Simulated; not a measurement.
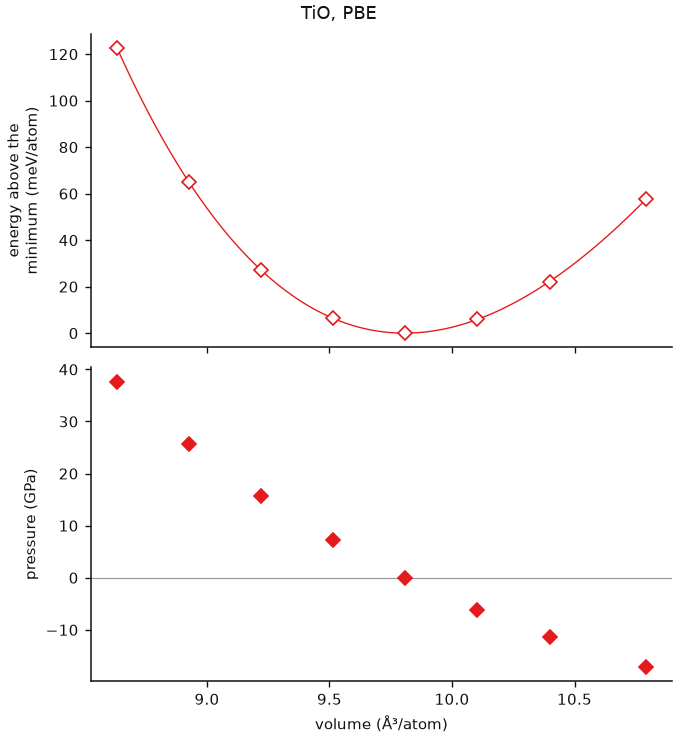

The plot gives the computed energy above the minimum and pressure against volume for TiO, space group Fm-3m (No. 225).

Structure:
```yaml
crystal:
  lattice:
    - [0.00000, 2.14069, 2.14069]
    - [2.14069, 0.00000, 2.14069]
    - [2.14069, 2.14069, 0.00000]
  atoms:
    - { symbol: Ti, position: [0.00000, 0.00000, 0.00000] }
    - { symbol: O, position: [0.50000, 0.50000, 0.50000] }
```

Calculation: third-order Birch-Murnaghan fit to density functional energies at scaled volumes of the given relaxed cell, shape and atoms relaxed at each volume (as far as symmetry leaves them free); energies count from the fitted minimum; plane waves with PAW datasets, Γ-centred k mesh. Level: PBE, no spin polarisation.

wave cutoff 420 eV; k mesh 16×16×16; occupations Gaussian; smearing width 0.1 eV.

Q: Give the fitted equation-of-state parameters.

A: A third-order Birch–Murnaghan fit gives V0 = 9.81 Å³/atom, B0 = 222 GPa and B′ = 4.4.

Q: What does the pressure do across the range?

A: It falls from 37.65 GPa at volume 8.633 Å³/atom to −17.12 GPa at 10.791 Å³/atom, and changes sign near 9.81 Å³/atom.

Q: Is there a gap?

A: No, the levels on the k mesh show a metal at every point.

Caveats: no spin polarisation, a magnetic state may lie lower.

Wall time of the runs with 2 atoms in the input, where recorded: PBE single point (7 runs), 1.2 to 2.1 s each; PBE cell relaxation, 7.6 s. They ran on one thread of Intel Xeon 6975P-C (Granite Rapids). Each time covers all that its run computed. The hosts were shared with other jobs. The program was a development build.
